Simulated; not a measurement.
# Mending a geometry relaxation on Mo

System: Mo (Im-3m, 1 atom in the cell).
Method of run A: DFT, PBEsol, plane waves, PAW, no spin polarisation.

The structure derives from an entry of the Crystallography Open Database. Some settings of this run were made unusual or wrong on purpose. Text and figures count atoms from 1; the logs count them from 0 in places.

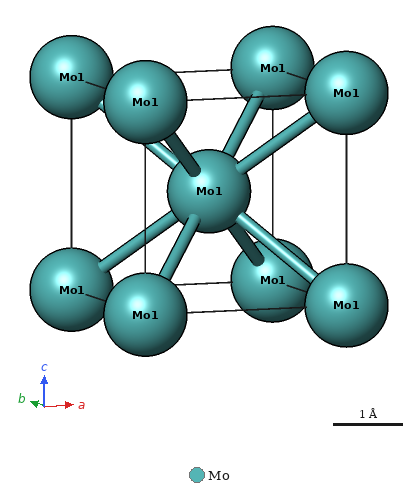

The starting structure (ball-and-stick view of the cell 2 times as large as that of the calculation, set on its symmetry axes, seen slightly off an axis; atoms are numbered from 1 in the order of the input).

The input, run A:
```yaml
crystal:
  lattice:
    - [-1.571, 1.571, 1.571]
    - [1.571, -1.571, 1.571]
    - [1.571, 1.571, -1.571]
  atoms:
    - { symbol: Mo, position: [0.0, 0.0, 0.0] }
basis:
  ecutwfc: 420
kpoints:
  mp_grid: { grid: [18, 18, 18] }
hamiltonian:
  xc: pbesol
scf:
  occupations: { method: fixed }
  max_iter: 60
output:
  forces: true
  eigenvalues: true
  stress: true
relax:
  adjacent_minimum: "off"
  f_tol: 0.005
  max_steps: 80
  cell: { stress_tol: 0.05 }
```

Command:
```bash
dft run input.yaml --threads 1 --pin off --max-ram 2560MiB --backend cpu --events-out ev --progress --plain --runs-dir out
```

Hardware: 1 thread of Intel Xeon (Sapphire Rapids), 32 GiB of memory available, shared host.

Output, shortened to warnings, some set-up lines, iterations and results (run A):
```
WARN: a fill by count may have filled part of one level: at k-index 171 the highest filled band, 20.649173 eV, and the lowest empty band, 20.649173 eV, stand 3.553e-15 eV apart, within the solve's uncertainty, 3.162e-6 eV. If they are one level, whatever splits it, however little, can move the result. A smearing (`scf.occupations.method` with a `width`) well over the split that the run's …
Basis set: ecut = 420 eV, 321 PW (Γ), exchange–correlation on 40×40×40 points (8 copies of the dense FFT grid, shifted against one another)
Symmetry: 48 space group operations
k-points: 195 of 5832
Initial density: superposition of atomic densities (neutral atoms: chi_scale 0, normalization atom), corrected by the library's trained network
[...]
SCF iter   1: F=—  HF=-4897.201534 eV  |F-HF|=—  |Δ(HF+E_count)|=         —  Δρ=1.00e-2  dr2=1.33e-2  ethr=1.77e-3  ⟨swp⟩=4.0  Hψ=11396  notcnv=0  defer=364
SCF iter   2: F=—  HF=-4897.196609 eV  |F-HF|=—  |Δ(HF+E_count)|=   4.93e-3  Δρ=3.67e-3  dr2=7.96e-4  ethr=9.51e-5  ⟨swp⟩=2.8  Hψ=4777  notcnv=0  defer=387
SCF iter   3: F=—  HF=-4897.196373 eV  |F-HF|=—  |Δ(HF+E_count)|=   2.36e-4  Δρ=1.26e-3  dr2=9.81e-5  ethr=5.69e-6  ⟨swp⟩=1.4  Hψ=2283  notcnv=0  defer=385
SCF iter   4: F=—  HF=-4897.196343 eV  |F-HF|=—  |Δ(HF+E_count)|=   3.02e-5  Δρ=5.37e-5  dr2=1.09e-7  ethr=7.01e-7  ⟨swp⟩=1.8  Hψ=3135  notcnv=0  defer=30
SCF iter   5: F=-4897.196343 eV  HF=-4897.196343 eV  |F-HF|=8.58e-10  |Δ(HF+E_count)|=   3.98e-8  Δρ=8.52e-6  dr2=3.85e-9  ethr=7.82e-10  ⟨swp⟩=2.5  Hψ=3283  notcnv=0  …
[... 23 lines ...]
SCF iter   2: F=—  HF=-4897.197437 eV  |F-HF|=—  |Δ(HF+E_count)|=   9.92e-7  Δρ=9.79e-6  dr2=2.25e-9  ethr=6.62e-11  ⟨swp⟩=1.9  Hψ=2887  notcnv=0  defer=222
SCF iter   3: F=—  HF=-4897.197437 eV  |F-HF|=—  |Δ(HF+E_count)|=   1.80e-9  Δρ=6.25e-7  dr2=5.75e-11  ethr=1.61e-11  ⟨swp⟩=1.0  Hψ=2145  notcnv=0  defer=222
SCF iter   4: F=-4897.197437 eV  HF=-4897.197437 eV  |F-HF|=1.82e-12  |Δ(HF+E_count)|=  2.00e-11  Δρ=8.83e-8  dr2=5.15e-13  ethr=1.00e-12  ⟨swp⟩=7.4  Hψ=11110  notcnv=0
SCF 5 converged in 4 iterations: F = -4897.197437 eV  dr2 = 5.15e-13
relax step   5: F+E_penalty+E_count = -4897.19743658 eV  Δ(F+E_penalty+E_count) = -2.462e-5 eV  max|allowed force component| = 0.000e0 eV/Å  Δτ_max = 0.0000 Å  P = +0.000 GPa …
basis re-selected at this cell: Δ(F+E_penalty+E_count) = -2.462e-5 eV, ΔP = -0.001 GPa vs the last step (what re-selecting the basis moved, of the pressure what is left beyond the Pulay correction that the steps carried, after the strain that the cell walked since its last selection, with what the …
SCF converged after 4 iterations
Free energy (F): -4897.197437 eV
Harris-Foulkes:  -4897.197437 eV  (|F-HF|=1.82e-12)
Internal energy: -4897.197437 eV  (E = F + TS)
E sigma→0 (E₀):  -4897.197437 eV
Fermi energy:    24.888861 eV
--- Per-component energies (eV) ---
  E_band       = -57.055530
  E_kinetic    = 440.615812
  E_local      = -784.542082  (includes V_loc(G=0)·N_el)
  E_nonlocal   = 144.164370
  E_hartree    = 258.022717
  E_xc         = -182.375245
  E_vxc        = -228.425602  (∫ρ·V_xc dr)
  E_paw        = -3143.662999  (= ΣΔE_a)
  E_vpaw       = -144.913486  (= ΣTr[D̂ρ^β])
  E_aug_tail   = 0.000037  (compensation charges beyond the density's cutoff)
  E_ewald      = -1629.629346
  E_core_change = 0.209299  (= ΣΔE_core)
  E_smearing   = -0.000000  (= −TS)
  E_closure    = 0.000000  (closes the sum)
  Σ components = -4897.197437   (vs F -4897.197437, Δ=0.00e0)
--- Forces (eV/Å), atoms counted from 1 ---
  atom   1  Mo    -0.00000000     0.00000000     0.00000000
  max |Σ_I F_I| component: 4.01e-32 eV/Å
--- Stress (GPa, compression-positive) ---
        0.000042       0.000000      -0.000000
        0.000000       0.000042      -0.000000
        0.000000      -0.000000       0.000042
  P = ⅓ Tr σ = 0.0000 GPa (0.000 kbar)
--- Relaxed structure (4 steps of the walk, 3 accepted, 1 SCFs on fresh bases) ---
  F+E_penalty+E_count = -4897.19743658 eV   max|allowed force component| = 0.000e0 eV/Å   (the final SCF, on the basis selected at the relaxed cell)
  cell:  # Å, volume = 15.6483 Å³
    - [-1.5756833963040855, 1.5756833963040855, 1.5756833963040855]
    - [1.5756833963040855, -1.5756833963040855, 1.5756833963040855]
    - [1.5756833963040855, 1.5756833963040855, -1.5756833963040855]
  atoms:
    - { symbol: Mo, position: [0.0, 0.0, 0.0] }
```

**Diagnose this run and give a change of the input that cures it.**

This input holds a deliberate fault: fixed occupations whatever the gap (`scf.occupations`). Fixed occupations are valid only where a gap stays open. The run converged all the same; its numbers are those of the faulty input and shouldn't be used. Notes on the run: filled and empty bands overlap.

A run of the same system that converges differs from this input as follows (lines with − go, lines with + come):
```diff
-  occupations: { method: fixed }
-  max_iter: 60
+  occupations: { method: gaussian, width: 0.1 }
```

Output, shortened to warnings, some set-up lines, iterations and results (run B):
```
Basis set: ecut = 420 eV, 321 PW (Γ), exchange–correlation on 40×40×40 points (8 copies of the dense FFT grid, shifted against one another)
Symmetry: 48 space group operations
k-points: 195 of 5832
Initial density: superposition of atomic densities (neutral atoms: chi_scale 0, normalization atom), corrected by the library's trained network
[...]
SCF iter   1: F=—  HF=-4897.469255 eV  |F-HF|=—  |Δ(HF+E_count)|=         —  Δρ=5.99e-3  dr2=3.91e-3  ethr=1.77e-3  ⟨swp⟩=5.0  Hψ=12539  notcnv=0
SCF iter   2: F=—  HF=-4897.467925 eV  |F-HF|=—  |Δ(HF+E_count)|=   1.33e-3  Δρ=2.21e-3  dr2=2.05e-4  ethr=2.79e-5  ⟨swp⟩=2.4  Hψ=4696  notcnv=0
SCF iter   3: F=—  HF=-4897.467907 eV  |F-HF|=—  |Δ(HF+E_count)|=   1.82e-5  Δρ=8.91e-4  dr2=3.19e-5  ethr=1.46e-6  ⟨swp⟩=1.0  Hψ=2137  notcnv=0
SCF iter   4: F=—  HF=-4897.467907 eV  |F-HF|=—  |Δ(HF+E_count)|=   6.47e-8  Δρ=4.25e-5  dr2=9.02e-8  ethr=2.28e-7  ⟨swp⟩=1.6  Hψ=2833  notcnv=0
SCF iter   5: F=-4897.467907 eV  HF=-4897.467907 eV  |F-HF|=1.07e-9  |Δ(HF+E_count)|=   5.89e-8  Δρ=5.60e-6  dr2=2.29e-9  ethr=6.44e-10  ⟨swp⟩=2.0  Hψ=2839  notcnv=0
[... 22 lines ...]
SCF iter   2: F=—  HF=-4897.469868 eV  |F-HF|=—  |Δ(HF+E_count)|=   4.05e-7  Δρ=9.44e-6  dr2=3.65e-9  ethr=1.34e-10  ⟨swp⟩=2.0  Hψ=2879  notcnv=0
SCF iter   3: F=—  HF=-4897.469868 eV  |F-HF|=—  |Δ(HF+E_count)|=  5.75e-10  Δρ=6.50e-7  dr2=3.69e-11  ethr=2.61e-11  ⟨swp⟩=2.0  Hψ=3456  notcnv=0
SCF iter   4: F=-4897.469868 eV  HF=-4897.469868 eV  |F-HF|=4.55e-12  |Δ(HF+E_count)|=  3.64e-12  Δρ=2.61e-7  dr2=2.04e-12  ethr=1.00e-12  ⟨swp⟩=5.0  Hψ=7690  notcnv=0
SCF 5 converged in 4 iterations: F = -4897.469868 eV  dr2 = 2.04e-12
relax step   5: F+E_penalty+E_count = -4897.46986846 eV  Δ(F+E_penalty+E_count) = +3.228e-5 eV  max|allowed force component| = 0.000e0 eV/Å  Δτ_max = 0.0000 Å  P = +0.004 GPa …
basis re-selected at this cell: Δ(F+E_penalty+E_count) = +3.228e-5 eV, ΔP = +0.001 GPa vs the last step (what re-selecting the basis moved, of the pressure what is left beyond the Pulay correction that the steps carried, after the strain that the cell walked since its last selection, with what the …
SCF converged after 4 iterations
Free energy (F): -4897.469868 eV
Harris-Foulkes:  -4897.469868 eV  (|F-HF|=4.55e-12)
Internal energy: -4897.467532 eV  (E = F + TS)
E sigma→0 (E₀):  -4897.468700 eV
Entropy (-TS):   -0.002337 eV (-2.337 meV/atom)
Fermi energy:    21.485995 eV
--- Per-component energies (eV) ---
  E_band       = -49.676529
  E_kinetic    = 441.629043
  E_local      = -770.595334  (includes V_loc(G=0)·N_el)
  E_nonlocal   = 144.564060
  E_hartree    = 254.402584
  E_xc         = -182.721897
  E_vxc        = -228.893410  (∫ρ·V_xc dr)
  E_paw        = -3143.837968  (= ΣΔE_a)
  E_vpaw       = -145.186109  (= ΣTr[D̂ρ^β])
  E_aug_tail   = 0.000041  (compensation charges beyond the density's cutoff)
  E_ewald      = -1641.117360
  E_core_change = 0.209299  (= ΣΔE_core)
  E_smearing   = -0.002337  (= −TS)
  E_closure    = 0.000000  (closes the sum)
  Σ components = -4897.469868   (vs F -4897.469868, Δ=0.00e0)
--- Forces (eV/Å), atoms counted from 1 ---
  atom   1  Mo    -0.00000000    -0.00000000    -0.00000000
  max |Σ_I F_I| component: 4.34e-32 eV/Å
--- Stress (GPa, compression-positive) ---
        0.004083       0.000000       0.000000
        0.000000       0.004083       0.000000
       -0.000000      -0.000000       0.004083
  P = ⅓ Tr σ = 0.0041 GPa (0.041 kbar)
--- Relaxed structure (4 steps of the walk, 3 accepted, 1 SCFs on fresh bases) ---
  F+E_penalty+E_count = -4897.46986846 eV   max|allowed force component| = 0.000e0 eV/Å   (the final SCF, on the basis selected at the relaxed cell)
  cell:  # Å, volume = 15.3220 Å³
    - [-1.5646534274484263, 1.5646534274484265, 1.5646534274484263]
    - [1.5646534274484263, -1.5646534274484265, 1.5646534274484263]
    - [1.5646534274484263, 1.5646534274484265, -1.5646534274484263]
  atoms:
    - { symbol: Mo, position: [0.0, 0.0, 0.0] }
```

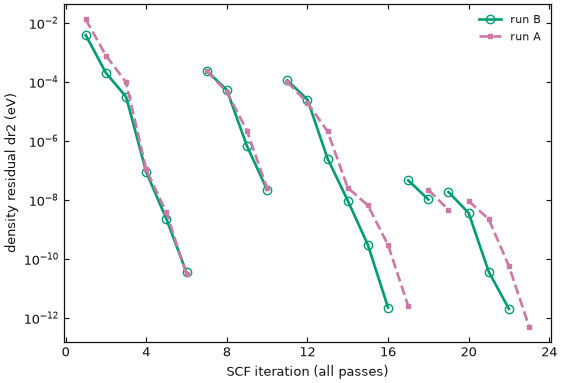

Convergence of the two runs: density residual dr2 against the SCF iteration. A break in a curve parts two SCF passes. Run B takes 22 iterations in all, and run A takes 23.

The two runs side by side:

| quantity | run A | run B |
| --- | --- | --- |
| outcome | converged | converged |
| free energy per atom (eV) | −4897.1974 | −4897.4699 |
| energy per atom, smearing taken to zero (eV) | −4897.1974 | −4897.4687 |
| gap on the mesh (eV) | 0.00 | 0.00 |
| pressure (GPa) | 0.00 | 0.00 |
| volume per atom (Å³) | 15.65 | 15.32 |
| largest force (eV/Å) | 0.000 | 0.000 |
| SCF iterations | 23 | 22 |
| irreducible k-points | 195 | 195 |
| wall time (shared host) | 7.9 s | 7.6 s |

The total energy of run B is 271.3 meV per atom lower, which measures the change of settings and not a stability. The volume per atom goes from 15.65 to 15.32 Å³. The SCF takes 22 iterations over all geometry steps against 23.
